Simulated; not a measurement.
# CuI (P1): reference runs

How does CuI come out in PBE? The cell is run as given.

All numbers are computed with an electronic-structure code; they aren't measurements. Logs are shortened: lines on timing, memory, paths and dates and some standing lists are left out, and cuts for length are marked.

## 1. The cell of the first run

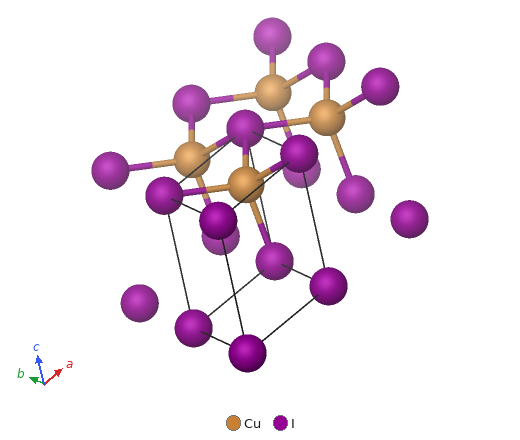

The structure, seen slightly off an axis (copper orange, iodine purple).

## 2. Single point, PBE (cell sheared at random, sigma 0.03, atoms nudged by 0.01 Å)

The input, input.yaml:

```yaml
crystal:
  lattice:
    - [0.00199432, 3.1702893, 2.94025877]
    - [3.10752197, 0.03345861, 2.90879448]
    - [3.06908864, 3.10039169, 0.07189193]
  atoms:
    - { symbol: Cu, position: [0.74978535, 0.74835693, 0.75072882] }
    - { symbol: I, position: [0.00021465, 0.00164307, 0.99927118] }
kpoints:
  mp_grid: { grid: [8, 8, 8] }
scf:
  occupations: { method: fermi_dirac, width: 0.05 }
hamiltonian:
  xc: pbe
  pseudopotentials: { kind: all_electron, lapw: { basis_error: 0.001 } }
output:
  forces: true
  stress: true
  eigenvalues: true
  populations: true
```

Potentials or basis: all-electron LAPW, scalar-relativistic.

Run with:

```console
dft run input.yaml --threads 2 --pin off --max-ram 6144MiB --backend cpu --events-out ev --progress --plain --runs-dir out
```

The program printed:

```text
Warning: RAYON_NUM_THREADS=2 ignored (pool sized by the plan → 2); use --threads N
Cu: projections on atomic orbitals take those of the free atom 1s2 2s2 2p6 3s2 3p6 3d10 4s1, of charge +0.00 (hamiltonian.pseudopotentials.projection_atoms)
I: projections on atomic orbitals take those of the free atom 1s2 2s2 2p6 3s2 3p6 3d10 4s2 4p6 4d10 5s2 5p5, of charge +0.00 (hamiltonian.pseudopotentials.projection_atoms)
LAPW: plane waves up to 8.805 Å⁻¹, error target 1.0e-3 eV per atom; small_component_spin mean_spin; Cu in spheres of 1.277 Å, 19 of its electrons in bands, Dirac shells []; I in spheres of 1.303 Å, 25 of its electrons in bands, Dirac shells [] (how accurate: hamiltonian.pseudopotentials.lapw.basis_error, Limitations)
Engine: dft, x86_64-unknown-linux-gnu
Pseudopotentials: kind: all_electron
Pseudopotential: Cu, LAPW, valence charge 19, lapw/all_electron/scalar/gaussian/Cu, Koelling and Harmon's equation, gaussian nucleus
Pseudopotential: I, LAPW, valence charge 25, lapw/all_electron/scalar/gaussian/I, Koelling and Harmon's equation, gaussian nucleus
Functional definition: PBE
  parameter kappa = 0.804
  parameter beta = 0.06672455060314922
  exchange = pbe_x(kappa = kappa, mu = beta*pi^2/3)
  correlation = pbe_c(beta = beta)
Crystal: 2 atoms, lattice volume = 55.602 Å³
Basis set: ecut = 295.37660529507315 eV, 631 PW (Γ), FFT grids on a1−a3, a2−a3, a2, exchange–correlation at level 2
Bands: 27, of which v1, the nominal top of the filled ones, is band 22 counted from 1 (21 counted from 0)
Symmetry: 1 space group operations
Space group: P1 (ITA 1), of the structure as read, at distance tolerance 3.8e-5 Å
k-points: 260 of 512 (time reversal used)
Non-local potential: Cu, projectors of the file, none
Non-local potential: I, projectors of the file, none
Initial density: superposition of atomic densities (chi_scale 0.1, normalization cell, long waves kept (reshape's long-wave potential 0.00 eV rms))
Initial wavefunctions: plane waves of lowest kinetic energy (no species holds an atomic orbital)
Functional: x = pbe(κ = 0.804, μ = 0.2195149727645171), c = pbe(β = 0.06672455060314922)
iter 1 solved again at ethr=3.56e-4 eV; its pass at ethr=1.00e-1 eV (dr2=1.57e-1 eV) is discarded
SCF iter   1: F=—  HF=-238676.654312 eV  |F-HF|=—  |Δ(HF+E_count)|=         —  Δρ=1.72e-2  dr2=1.58e-1  ethr=3.56e-4  ⟨swp⟩=2.7  Hψ=47431  notcnv=0
preconditioner: auto → none  [insulator: Δε(μ)=0.402 eV  Ē_g=9.193 eV  σ=0.050 eV  W_gap=0.96  n_scr=14 (ndim 8)  ℏωp=21.1 eV  f_vac=0.205  D(μ)=0.00/eV (n_scr^D=0)  ε∞_Penn≈6.3]
SCF iter   2: F=—  HF=-238677.066420 eV  |F-HF|=—  |Δ(HF+E_count)|=   4.12e-1  Δρ=1.48e-2  dr2=2.38e-1  ethr=3.56e-4  ⟨swp⟩=3.0  Hψ=24031  notcnv=0
SCF iter   3: F=—  HF=-238676.506016 eV  |F-HF|=—  |Δ(HF+E_count)|=   5.60e-1  Δρ=7.22e-3  dr2=4.83e-2  ethr=3.56e-4  ⟨swp⟩=3.0  Hψ=22386  notcnv=0
SCF iter   4: F=—  HF=-238676.450505 eV  |F-HF|=—  |Δ(HF+E_count)|=   5.55e-2  Δρ=3.16e-3  dr2=8.34e-3  ethr=1.10e-4  ⟨swp⟩=3.0  Hψ=22546  notcnv=0
SCF iter   5: F=—  HF=-238676.441584 eV  |F-HF|=—  |Δ(HF+E_count)|=         —  Δρ=1.32e-3  dr2=1.46e-3  ethr=1.89e-5  ⟨swp⟩=2.0  Hψ=19957  notcnv=0
the basis was enlarged: its passes take 110.1 KiB over the memory plan, 2 of 2 planned eigensolver slots
iter 6 solved again at ethr=1.02e-7 eV; its pass at ethr=3.32e-6 eV (dr2=4.51e-5 eV) is discarded
SCF iter   6: F=—  HF=-238676.439597 eV  |F-HF|=—  |Δ(HF+E_count)|=   1.99e-3  Δρ=2.12e-4  dr2=4.48e-5  ethr=1.02e-7  ⟨swp⟩=2.0  Hψ=34851  notcnv=0
SCF iter   7: F=—  HF=-238676.439553 eV  |F-HF|=—  |Δ(HF+E_count)|=   4.46e-5  Δρ=2.71e-5  dr2=4.96e-7  ethr=1.02e-7  ⟨swp⟩=2.1  Hψ=19989  notcnv=0
SCF iter   8: F=-238676.439552 eV  HF=-238676.439552 eV  |F-HF|=3.93e-9  |Δ(HF+E_count)|=   6.75e-7  Δρ=3.74e-6  dr2=9.96e-9  ethr=1.13e-9  ⟨swp⟩=3.0  Hψ=21610  notcnv=0
SCF 1 converged in 8 iterations: F = -238676.439552 eV  dr2 = 9.96e-9
SCF converged after 8 iterations
Free energy (F): -238676.439552 eV
Harris-Foulkes:  -238676.439552 eV  (|F-HF|=3.93e-9)
Internal energy: -238676.439552 eV  (E = F + TS)
E sigma→0 (E₀):  -238676.439552 eV
Entropy (-TS):   -0.000000 eV (-0.000 meV/atom)
Fermi energy:    9.929358 eV
--- Per-component energies (eV) ---
  E_band       = -1840.525929
  E_kinetic    = 250752.083460
  E_xc         = -6782.019131
  E_electrostatic = -482646.503881  (all electrons and nuclei)
  E_smearing   = -0.000000  (= −TS)
  E_closure    = 0.000000  (closes the sum)
  E_atoms      = -238670.910979  (free atoms, spherical and without spin; not in F)
  Σ components = -238676.439552   (vs F -238676.439552, Δ=0.00e0)
  Basis errors (estimates in eV, not in F): energy 4.5e-4 per atom: plane waves 4.0e-4 (2.4e-4 summed), levels above the bands 9.0e-72, relativity 3.3e-8, radial functions 4.6e-5, core shells 1.6e-8; eigenvalues (radial functions only) 7.6e-7; not estimated: angular momenta, meshes, grids; target (lapw.basis_error) 1.0e-3; muffin-tin radii Cu 1.277 Å, I 1.303 Å
--- Forces (eV/Å), atoms counted from 1 ---
  atom   1  Cu     0.13301395     0.04522449    -0.01870017
  atom   2  I     -0.13301667    -0.04522511     0.01870058
  max |Σ_I F_I| component: 2.72e-6 eV/Å
--- Stress (GPa, compression-positive) ---
        0.166248       0.322565      -0.463431
        0.322565      -0.010925      -1.259093
       -0.463431      -1.259093       1.207165
  P = ⅓ Tr σ = 0.4542 GPa (4.542 kbar)
--- Band table (eV; the first three rows and the last of 260) ---
  k-point 0: bands = ["-166.6338", "-113.6302", "-113.6280", "-113.6181", "-102.1630", "-59.5840", "-59.5757", "-59.5737", "-36.4259", "-36.4209", "-36.4171", "-36.4155", "-36.4082", "-4.7121", "5.6430", "5.6629", "5.7290", "7.4395", "7.4978", "9.2473", "9.2751", "9.3914", "10.4348", "14.0327", "14.1786", "14.5135", "17.4813"]
  k-point 1: bands = ["-166.6338", "-113.6302", "-113.6280", "-113.6181", "-102.1630", "-59.5840", "-59.5757", "-59.5737", "-36.4259", "-36.4208", "-36.4170", "-36.4155", "-36.4082", "-4.6331", "5.3831", "5.6354", "5.7204", "7.4350", "7.4870", "8.7257", "9.1272", "9.2059", "11.1071", "14.1775", "14.3489", "14.4584", "17.8941"]
  k-point 2: bands = ["-166.6338", "-113.6302", "-113.6280", "-113.6181", "-102.1630", "-59.5840", "-59.5757", "-59.5737", "-36.4259", "-36.4208", "-36.4168", "-36.4153", "-36.4082", "-4.4302", "4.6722", "5.6049", "5.7559", "7.4409", "7.4724", "8.0698", "8.8517", "8.9493", "11.4917", "14.5180", "14.6562", "15.1398", "17.7512"]
  k-point 259: bands = ["-166.6338", "-113.6302", "-113.6280", "-113.6181", "-102.1630", "-59.5840", "-59.5757", "-59.5737", "-36.4258", "-36.4207", "-36.4169", "-36.4153", "-36.4082", "-4.1879", "3.7389", "5.5945", "5.7987", "7.4946", "7.5005", "7.5556", "8.5745", "8.7372", "11.4787", "14.4801", "15.2664", "16.7189", "18.3792"]
--- Löwdin populations: 2 sites ---
  site symbol       q [e]
     0     Cu     28.5511
     1      I     53.2757
  spilling = 0.002113 (of n_electrons = 82.000000)
```

It took 34 s on 2 threads of INTEL XEON PLATINUM 8581C at 2.30GHz (Emerald Rapids), shared host; peak memory 0.93 GiB.

Results:

```yaml
Free_energy: -238676.4396 eV
Pressure: 0.5 GPa
Largest_force: 0.142 eV/Å
Band_gap_on_the_k_mesh: 1.04 eV, direct
Loewdin_charges: Cu +0.45; I -0.28 e
```

Forces in eV/Å, atoms in the order of the input:
```
Cu   0.133  0.045 -0.019
I   -0.133 -0.045  0.019
```

Stress tensor (GPa, compression positive):
```
 0.17  0.32 -0.46
 0.32 -0.01 -1.26
-0.46 -1.26  1.21
```

Levels at points of the mesh, in eV from the valence-band top:
| k point | band 19 | band 20 | band 21 | band 22 | band 23 | band 24 | band 25 | band 26 |
| --- | --- | --- | --- | --- | --- | --- | --- | --- |
| (0.00, 0.00, 0.00) | -1.89 | -0.14 | -0.12 | 0.00 | 1.04 | 4.64 | 4.79 | 5.12 |
| (0.00, 0.00, -0.50) | -1.88 | -1.84 | -0.91 | -0.78 | 1.90 | 5.04 | 5.51 | 7.35 |
| (0.00, -0.50, 0.00) | -1.89 | -1.85 | -0.86 | -0.74 | 2.03 | 5.13 | 5.63 | 7.36 |
| (0.00, -0.50, -0.50) | -1.91 | -1.80 | -1.65 | -1.44 | 2.64 | 3.07 | 8.86 | 9.29 |
| (-0.50, 0.00, 0.00) | -1.88 | -1.84 | -0.80 | -0.68 | 2.11 | 5.14 | 5.77 | 7.32 |
| (-0.50, 0.00, -0.50) | -1.91 | -1.81 | -1.62 | -1.48 | 2.74 | 3.07 | 8.74 | 9.35 |
| (-0.50, -0.50, 0.00) | -1.84 | -1.81 | -1.59 | -1.56 | 2.40 | 2.55 | 9.19 | 9.66 |
| (-0.50, -0.50, -0.50) | -1.89 | -1.84 | -0.82 | -0.65 | 2.09 | 5.09 | 5.88 | 7.33 |

Caveat: the atomic charges don't sum to the cell's charge; spin-orbit coupling is left out, which moves the levels of the heavy elements.
